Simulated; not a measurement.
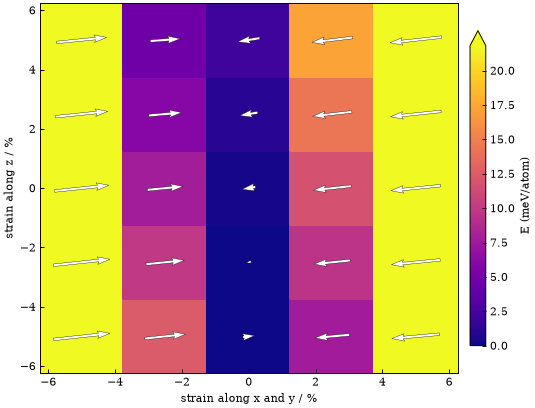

Energy landscape of H3ClO (R3m, No. 160; 5 atoms in the cell). 
- The cell is strained homogeneously, by one strain along x and y and another along z, with fractional coordinates fixed (x along [1 0 0], z along [0 0 1] of the conventional cell).
- First axis: strain along x and y. Second axis: strain along z.
- The scan uses a 5 × 5 grid.
- Points are written as (first, second).
- Energies are in meV/atom, from the lowest grid point.
- The reference cell is the one listed in the database, not relaxed at this level.
- Computed with DFT PBEsol, scalar-relativistic, plane waves, PAW. Settings: cutoff 420 eV, k-mesh 6×6×6, gaussian smearing 0.05 eV, no spin polarisation.

In the figure: one coloured cell a grid point, arrows along the force (downhill), their lengths compressed, one colour for all values above the top of the scale. 

> Where are the wells?

The lowest grid point is at (0.0 %, −2.5 %). The highest grid point, (−5.0 %, −5.0 %), lies 47.9 meV/atom above the lowest. The gap on the k-mesh is 5.4 eV at the lowest point and runs from 4.9 to 6.0 eV over the map.

The values on the grid:

| strain along z ↓, strain along x and y → | −5.0 | −2.5 | 0.0 | 2.5 | 5.0 |
| --- | --- | --- | --- | --- | --- |
| 5.0 | 28.2 | 4.7 | 2.1 | 17.3 | 47.7 |
| 2.5 | 32.4 | 6.0 | 1.0 | 14.4 | 43.3 |
| 0.0 | 37.1 | 7.7 | 0.3 | 11.7 | 39.2 |
| −2.5 | 42.2 | 9.8 | 0.0 | 9.5 | 35.4 |
| −5.0 | 47.9 | 12.4 | 0.1 | 7.6 | 31.9 |
